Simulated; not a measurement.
Consider AlNi3.

The calculation's input:

```
crystal:
  lattice:
    - [0.2042094196, 2.8585779592, 2.8585779592]
    - [2.8585779592, 0.2042094196, 2.8585779592]
    - [2.8585779592, 2.8585779592, 0.2042094196]
  atoms:
    - { symbol: Al, position: [0.5, 0.5, 0.5] }
    - { symbol: Ni, position: [0.25, 0.25, 0.25] }
    - { symbol: Ni, position: [0.0, 0.0, 0.0] }
    - { symbol: Ni, position: [0.75, 0.75, 0.75] }
basis:
  ecutwfc: 520.0
kpoints:
  mp_grid: { grid: [14, 14, 14] }
hamiltonian:
  xc: pbesol
  pseudopotentials: { kind: paw, paw: { folder: soft_1 } }
scf:
  occupations: { method: gaussian, width: 0.15 }
output:
  forces: true
  stress: true
  eigenvalues: true
  write_density: true
  write_potential: true
  elf: true
  volumetric_format: npy
```

Launched as:

```sh
dft run input.yaml --threads 4 --pin off --max-ram 8192MiB --backend cpu --events-out ev --progress --plain --runs-dir out
```

Below, planes, directions and counts refer to the conventional cell (a = 3.75 Å, b = 3.75 Å, c = 10.26 Å, α = 90.00°, β = 90.00°, γ = 120.00°).

Space group R-3m; a cell that goes back to a database of computed crystals (as listed there, or changed since), not necessarily the ambient phase; computed pressure about 14 GPa in this cell; computed without spin polarisation; PAW files of the earlier set (soft_1).

All numbers below come from an electronic-structure code, DFT PBEsol, scalar-relativistic, plane waves, PAW.

> What can the converged valence pseudo-density and electron localisation function tell about the bonding?

Al–Ni (2.56 Å): ρ at the midpoint is about 0.27 e/Å³; the ELF is about 0.35 at the midpoint.
Ni–Ni (2.56 Å): the density is about 0.3 e/Å³ at the midpoint; the ELF is about 0.25 at the midpoint: no localised pair shows between them.

> Does the calculation make it a metal, or give it a gap?

It is gapless in this calculation (a metal or semimetal).

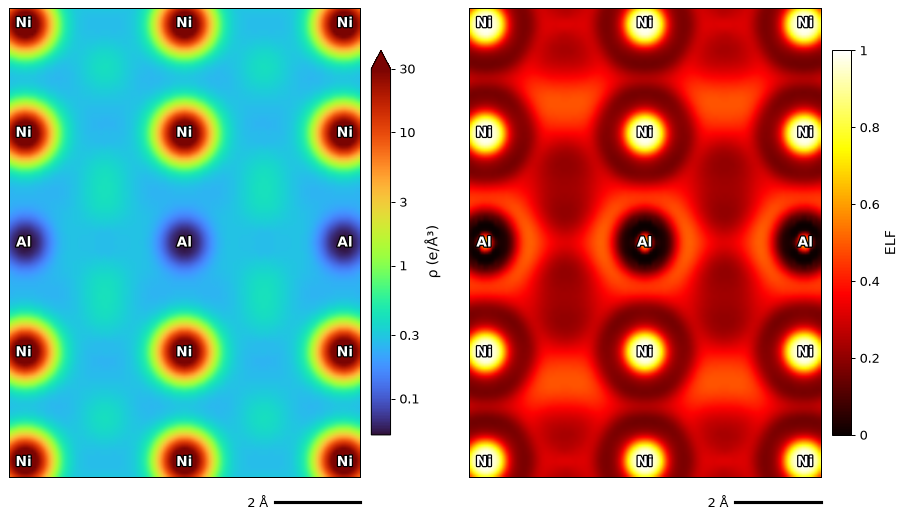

Computed valence pseudo-density and electron localisation function on the (100) plane of the conventional cell, in this order. 

The density is the valence pseudo-density of a PAW calculation; it isn't the true density close to the nuclei.

Run time: the PBEsol single point behind this (4 atoms in its input) took 9.2 s of wall time on 4 threads of AMD EPYC 7R43 (Zen 3), with a peak memory of 0.73 GiB. The host was shared with other jobs. The program was a development build.
